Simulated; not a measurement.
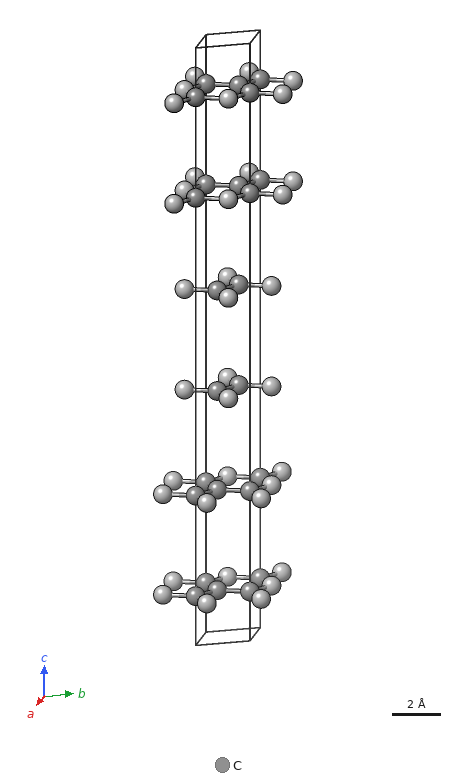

**Figure 1.** The structure as given in the input (ball-and-stick view of the cell of the calculation, seen slightly off an axis; neighbours outside the cell are drawn fainter). Near neighbours in the crystal (not all of them lie inside the picture): C has 3 C at 1.41 Å.

**Run report: C, single-point calculation**

The run: single-point calculation of C (R-3m, 12 atoms in the cell). Method and program: DFT, PBE, plane waves, PAW, no spin polarisation.

The structure derives from a Materials Project entry. Some settings of this run were made unusual or wrong on purpose.

### Input file
```yaml
crystal:
  lattice:
    - [2.4418510957, 0.0, 0.0]
    - [-1.2209255478, 2.1147050811, 0.0]
    - [0.0, 0.0, 26.046957031]
  atoms:
    - { symbol: C, position: [0.0, 0.0, 0.9174579243] }
    - { symbol: C, position: [0.3333333333, 0.6666666667, 0.9174564763] }
    - { symbol: C, position: [0.0, 0.0, 0.7492101904] }
    - { symbol: C, position: [0.3333333333, 0.6666666667, 0.7492087424] }
    - { symbol: C, position: [0.6666666667, 0.3333333333, 0.2507912576] }
    - { symbol: C, position: [0.0, 0.0, 0.2507898096] }
    - { symbol: C, position: [0.6666666667, 0.3333333333, 0.0825435237] }
    - { symbol: C, position: [0.0, 0.0, 0.0825420757] }
    - { symbol: C, position: [0.3333333333, 0.6666666667, 0.5841245909] }
    - { symbol: C, position: [0.6666666667, 0.3333333333, 0.5841231429] }
    - { symbol: C, position: [0.3333333333, 0.6666666667, 0.4158768571] }
    - { symbol: C, position: [0.6666666667, 0.3333333333, 0.4158754091] }
basis:
  ecutwfc: 420
kpoints:
  mp_grid: { grid: [18, 18, 2] }
hamiltonian:
  xc: pbe
scf:
  occupations: { method: gaussian, width: 0.01 }
  convergence: { dr2_threshold: 1.0e-16 }
  max_iter: 50
output:
  forces: true
  eigenvalues: true
  stress: true
```

Launched with:
```bash
dft run input.yaml --threads 1 --pin off --max-ram 2560MiB --backend cpu --events-out ev --progress --plain --runs-dir out
```

### What the program printed
```
Engine: dft, x86_64-unknown-linux-gnu
Pseudopotentials: kind: paw
Pseudopotential: C, paw, valence charge 4, recommended cutoff 420 eV (normal), C.paw
Functional definition: PBE
  parameter kappa = 0.804
  parameter beta = 0.06672455060314922
  exchange = pbe_x(kappa = kappa, mu = beta*pi^2/3)
  correlation = pbe_c(beta = beta)
Crystal: 12 atoms, lattice volume = 134.501 Å³
Basis set: ecut = 420 eV, 2529 PW (Γ), exchange–correlation on 36×36×360 points (8 copies of the dense FFT grid, shifted against one another)
Bands: 36, of which v1, the nominal top of the filled ones, is band 24 counted from 1 (23 counted from 0)
Symmetry: 36 space group operations
Space group: R-3m (ITA 166), of the structure as read, at distance tolerance 5.1e-5 Å
k-points: 74 of 648
Non-local potential: C, projectors of the file, l = 0: 2, l = 1: 2, l = 2: 1
PAW form: soft (Blöchl's): semilocal exchange-correlation on the pseudo side does not see the compensation charge
PAW one-centre angular grid: C, 110 points (default); XC on 64 Gauss nodes
Initial density: superposition of atomic densities (neutral atoms: chi_scale 0, normalization atom), corrected by the library's trained network
Initial wavefunctions: pseudopotential atomic-orbital guess
Functional: x = pbe(κ = 0.804, μ = 0.2195149727645171), c = pbe(β = 0.06672455060314922)
SCF iter   1: F=—  HF=-3011.233595 eV  |F-HF|=—  |Δ(HF+E_count)|=         —  Δρ=3.59e-3  dr2=2.39e-2  ethr=1.77e-3  ⟨swp⟩=11.4  Hψ=14796  notcnv=0  defer=28
preconditioner: auto → Resta (q_TF=auto, 2.298 Å⁻¹)  ε∞=3.0  [insulator: Δε(μ)=0.059 eV  Ē_g=15.557 eV  σ=0.010 eV  W_gap=1.00  n_scr=18 (ndim 8)  ℏωp=22.2 eV  f_vac=0.253  D(μ)=0.00/eV (n_scr^D=0)  ε∞_Penn≈3.0]
SCF iter   2: F=—  HF=-3011.233044 eV  |F-HF|=—  |Δ(HF+E_count)|=   5.51e-4  Δρ=1.99e-3  dr2=7.99e-3  ethr=4.98e-5  ⟨swp⟩=2.6  Hψ=4751  notcnv=0  defer=434
SCF iter   3: F=—  HF=-3011.233898 eV  |F-HF|=—  |Δ(HF+E_count)|=   8.54e-4  Δρ=4.25e-4  dr2=2.63e-4  ethr=1.66e-5  ⟨swp⟩=2.5  Hψ=4578  notcnv=0  defer=286
automatic band count: iteration 3 solves 34 bands in place of 36: the levels show a gap, and the empty bands left out lie too high to hold charge; the band table lists the bands solved (type scf.n_extra_bands for more)
SCF iter   4: F=—  HF=-3011.234013 eV  |F-HF|=—  |Δ(HF+E_count)|=   1.15e-4  Δρ=1.55e-4  dr2=1.92e-5  ethr=5.47e-7  ⟨swp⟩=2.6  Hψ=3987  notcnv=0  defer=286
SCF iter   5: F=—  HF=-3011.234031 eV  |F-HF|=—  |Δ(HF+E_count)|=   1.83e-5  Δρ=2.84e-5  dr2=4.15e-7  ethr=4.00e-8  ⟨swp⟩=2.0  Hψ=4058  notcnv=0  defer=286
SCF iter   6: F=—  HF=-3011.234031 eV  |F-HF|=—  |Δ(HF+E_count)|=   4.87e-7  Δρ=9.35e-6  dr2=1.06e-7  ethr=8.64e-10  ⟨swp⟩=2.1  Hψ=3982  notcnv=0  defer=286
SCF iter   7: F=—  HF=-3011.234031 eV  |F-HF|=—  |Δ(HF+E_count)|=   9.27e-9  Δρ=2.90e-6  dr2=8.20e-9  ethr=2.21e-10  ⟨swp⟩=2.0  Hψ=4006  notcnv=0  defer=286
SCF iter   8: F=—  HF=-3011.234031 eV  |F-HF|=—  |Δ(HF+E_count)|=   2.23e-9  Δρ=7.59e-7  dr2=3.05e-10  ethr=1.71e-11  ⟨swp⟩=2.5  Hψ=4285  notcnv=0  defer=286
SCF iter   9: F=—  HF=-3011.234031 eV  |F-HF|=—  |Δ(HF+E_count)|=   1.33e-9  Δρ=9.12e-8  dr2=5.46e-12  ethr=6.35e-13 (applied; sched 1.00e-12)  ⟨swp⟩=2.1  Hψ=3718  notcnv=0  defer=286
SCF iter  10: F=—  HF=-3011.234031 eV  |F-HF|=—  |Δ(HF+E_count)|=  1.27e-11  Δρ=1.33e-8  dr2=2.15e-13  ethr=1.14e-14 (applied; sched 1.00e-12)  ⟨swp⟩=2.0  Hψ=3955  notcnv=0  defer=286
SCF iter  11: F=—  HF=-3011.234031 eV  |F-HF|=—  |Δ(HF+E_count)|=    0.00e0  Δρ=1.46e-9  dr2=4.92e-15  ethr=4.47e-16 (applied; sched 1.00e-12)  ⟨swp⟩=2.8  Hψ=3992  notcnv=0  defer=286
SCF iter  12: F=—  HF=-3011.234031 eV  |F-HF|=—  |Δ(HF+E_count)|=  9.09e-13  Δρ=3.09e-10  dr2=1.71e-16  ethr=1.03e-17 (applied; sched 1.00e-12)  ⟨swp⟩=2.2  Hψ=3309  notcnv=0  defer=286
SCF iter  13: F=-3011.234031 eV  HF=-3011.234031 eV  |F-HF|=9.09e-13  |Δ(HF+E_count)|=  9.09e-13  Δρ=3.78e-11  dr2=2.15e-18  ethr=1.00e-12  ⟨swp⟩=31.9  Hψ=13335  notcnv=0
the search or the solves at the SCF's close seem to have found levels that the self-consistency loop had missed (the run counts 3). By its estimate they hold under 1e-12 electrons; where the run keeps them, the occupations were computed again with them
SCF 1 converged in 13 iterations: F = -3011.234031 eV  dr2 = 2.15e-18
  greatest PAW one-centre occupation: 0.679 electrons in one spin orbital (limit 2), on the C atom at site 11 (counted from 0), in its partial waves of l = 0
```

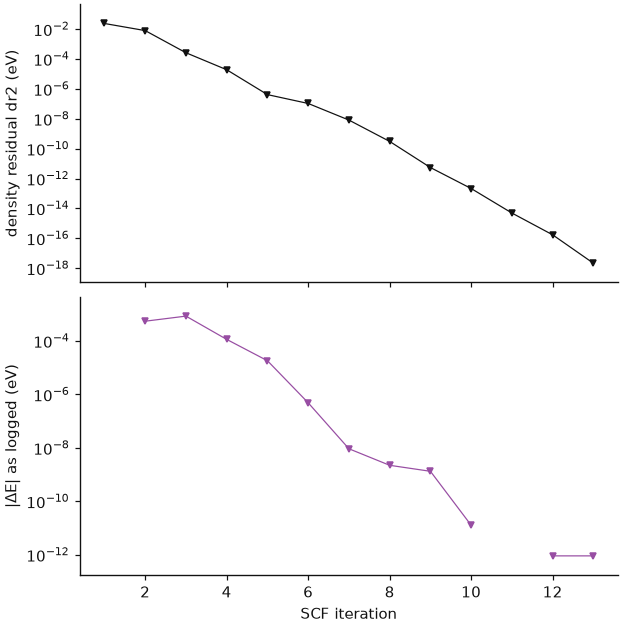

**Figure 2.** Convergence of the self-consistent field: density residual dr2 and size of the energy change against the SCF iteration. The residual falls at every step.

```
SCF converged after 13 iterations
Free energy (F): -3011.234031 eV
Harris-Foulkes:  -3011.234031 eV  (|F-HF|=9.09e-13)
Internal energy: -3011.234031 eV  (E = F + TS)
E sigma→0 (E₀):  -3011.234031 eV
Entropy (-TS):   -0.000000 eV (-0.000 meV/atom)
Fermi energy:    4.641606 eV
--- Per-component energies (eV) ---
  E_band       = -221.720680
  E_kinetic    = 1100.429263
  E_local      = -2839.881474  (includes V_loc(G=0)·N_el)
  E_nonlocal   = 330.125904
  E_hartree    = 993.325551
  E_xc         = -578.402050
  E_vxc        = -716.181712  (∫ρ·V_xc dr)
  E_paw        = -1193.128219  (= ΣΔE_a)
  E_vpaw       = -82.863866  (= ΣTr[D̂ρ^β])
  E_aug_tail   = 0.000103  (compensation charges beyond the density's cutoff)
  E_ewald      = -823.703107
  E_smearing   = -0.000000  (= −TS)
  E_closure    = -0.000000  (closes the sum)
  Σ components = -3011.234031   (vs F -3011.234031, Δ=0.00e0)
--- Forces (eV/Å), atoms counted from 1 ---
  atom   1  C      0.00000000    -0.00000000     0.00001542
  atom   2  C      0.00000000     0.00000000    -0.00001343
  atom   3  C     -0.00000000    -0.00000000     0.00001343
  atom   4  C     -0.00000000     0.00000000    -0.00001542
  atom   5  C      0.00000000    -0.00000000     0.00001542
  atom   6  C      0.00000000     0.00000000    -0.00001343
  atom   7  C     -0.00000000    -0.00000000     0.00001343
  atom   8  C     -0.00000000     0.00000000    -0.00001542
  atom   9  C     -0.00000000    -0.00000000     0.00001542
  atom  10  C      0.00000000     0.00000000    -0.00001343
  atom  11  C      0.00000000    -0.00000000     0.00001343
  atom  12  C     -0.00000000     0.00000000    -0.00001542
  max |Σ_I F_I| component: 2.71e-16 eV/Å
--- Stress (GPa, compression-positive) ---
       10.040259      -0.000000      -0.000000
       -0.000000      10.040259       0.000000
       -0.000000       0.000000       0.011064
  P = ⅓ Tr σ = 6.6972 GPa (66.972 kbar)
--- Band table (eV; the first three rows and the last of 74) ---
  k-point 0: bands = ["-15.1319", "-15.1247", "-15.1247", "-15.1099", "-15.1099", "-15.1026", "-3.3843", "-3.2858", "-3.2858", "-3.0757", "-3.0757", "-2.9653", "1.6077", "1.6077", "1.6078", "1.6078", "1.6078", "1.6078", "1.6078", "1.6078", "1.6078", "1.6078", "1.6079", "1.6079", "7.5742", "8.1269", "8.1269", "9.5567", "9.5567", "10.7192", "13.1622", "13.1622", "13.1622", "13.1622"]
  k-point 1: bands = ["-15.1300", "-15.1300", "-15.1188", "-15.1159", "-15.1046", "-15.1046", "-3.3582", "-3.3582", "-3.1964", "-3.1696", "-2.9954", "-2.9954", "1.6074", "1.6074", "1.6074", "1.6074", "1.6075", "1.6075", "1.6076", "1.6076", "1.6076", "1.6076", "1.6078", "1.6078", "7.7160", "7.7160", "8.7318", "8.8004", "10.3369", "10.3369", "13.1617", "13.1617", "13.1631", "13.1631"]
  k-point 2: bands = ["-15.0577", "-15.0505", "-15.0505", "-15.0358", "-15.0358", "-15.0286", "-3.2942", "-3.1961", "-3.1961", "-2.9867", "-2.9867", "-2.8768", "1.3063", "1.3064", "1.3064", "1.3068", "1.3069", "1.3071", "1.4460", "1.4461", "1.4462", "1.4463", "1.4465", "1.4466", "7.6714", "8.2230", "8.2230", "9.6498", "9.6498", "10.8107", "13.1908", "13.2010", "13.2011", "13.2065"]
  k-point 73: bands = ["-8.0551", "-8.0551", "-8.0551", "-8.0509", "-8.0509", "-8.0509", "-8.0472", "-8.0472", "-8.0472", "-8.0432", "-8.0432", "-8.0432", "-6.1461", "-6.1461", "-6.1461", "-6.1412", "-6.1412", "-6.1412", "4.5524", "4.5524", "4.5524", "4.6118", "4.6118", "4.6118", "4.6714", "4.6714", "4.6714", "4.7331", "4.7331", "4.7331", "14.8549", "14.8549", "14.8549", "15.6738"]
```

### Outcome

```json
{"quantity": "outcome", "value": "converged"}
{"quantity": "space group (tolerance 0.01 Å)", "value": "R-3m (166)"}
{"quantity": "electrons treated", "value": "48"}
{"quantity": "free energy", "value": "−3011.2340 eV"}
{"quantity": "Fermi energy", "value": "4.642 eV"}
{"quantity": "gap on the k-point mesh", "value": "0.06 eV"}
{"quantity": "pressure", "value": "6.70 GPa"}
{"quantity": "largest force (length of the vector)", "value": "under 0.001 eV/Å"}
{"quantity": "hardware", "value": "1 thread of AMD EPYC (Zen 5), 64 GiB of memory available, shared host"}
{"quantity": "wall time", "value": "12 s"}
{"quantity": "peak memory", "value": "0.58 GiB"}
```

A setting was made wrong on purpose: an extremely tight threshold (`scf.convergence.dr2_threshold`). The threshold was met all the same, at the cost of more iterations.
